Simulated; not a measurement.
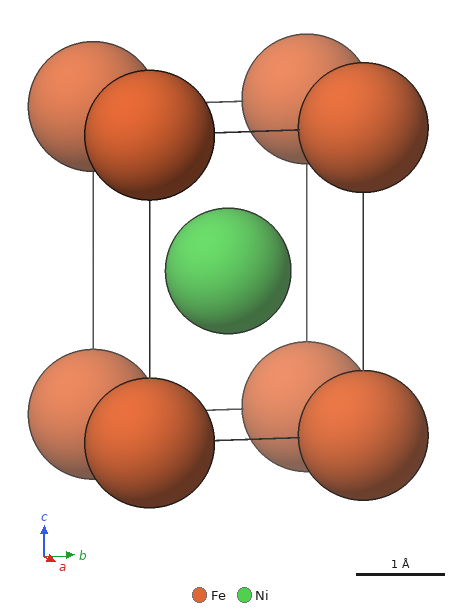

The starting point is a crystal of FeNi (set up in P4/mmm). Style: spheres-only. Shown: the cell of the calculation, slightly off an axis.

Method: DFT, LDA, PAW with the program's default frozen-core files, scalar-relativistic. Settings: plane-wave cutoff 420 eV; k-point mesh 13 × 13 × 9; occupations fermi dirac; smearing width 0.03 eV; collinear spin.

Change: All lengths are scaled by +1.3 % (volume +4.0 %), the atoms keeping their fractional coordinates. No relaxation follows.

Input file:
```yaml
crystal:
  lattice:
    - [2.5452382845, 0.0, 0.0]
    - [0.0, 2.5452382845, 0.0]
    - [0.0, 0.0, 3.5772213694]
  atoms:
    - { symbol: Fe, position: [0.0, 0.0, 0.0], spin: 3.0 }
    - { symbol: Ni, position: [0.5, 0.5, 0.5], spin: 1.5 }
magnetization:
  spin_polarized: true
kpoints:
  mp_grid: { grid: [13, 13, 9] }
scf:
  occupations: { method: fermi_dirac, width: 0.03 }
hamiltonian:
  xc: lda
  pseudopotentials: { kind: paw }
output:
  forces: true
  stress: true
  eigenvalues: true
  efg: { contact_densities: true }
```

**What is the effect?**

It costs 50.0 meV per atom. The pressure goes from −14.9 to −20.8 GPa. The principal stresses (compression positive) are −19.6 GPa along c and −21.4 GPa across it. All forces vanish by symmetry. The absolute magnetisation per cell goes from 3.35 to 3.43 μB (net moment 3.16 and 3.22 μB). Among the bonded contacts that change: Fe–Fe 2.512 → 2.545 Å, Ni–Ni 2.512 → 2.545 Å, Fe–Ni 2.504 → 2.537 Å. The space group stays P4/mmm (No. 123).

Run times: of two timed runs behind this (inputs of 2 atoms), the shorter took 22 s of wall time and the longer 52 s, on one thread (processor not recorded). The program was a development build.
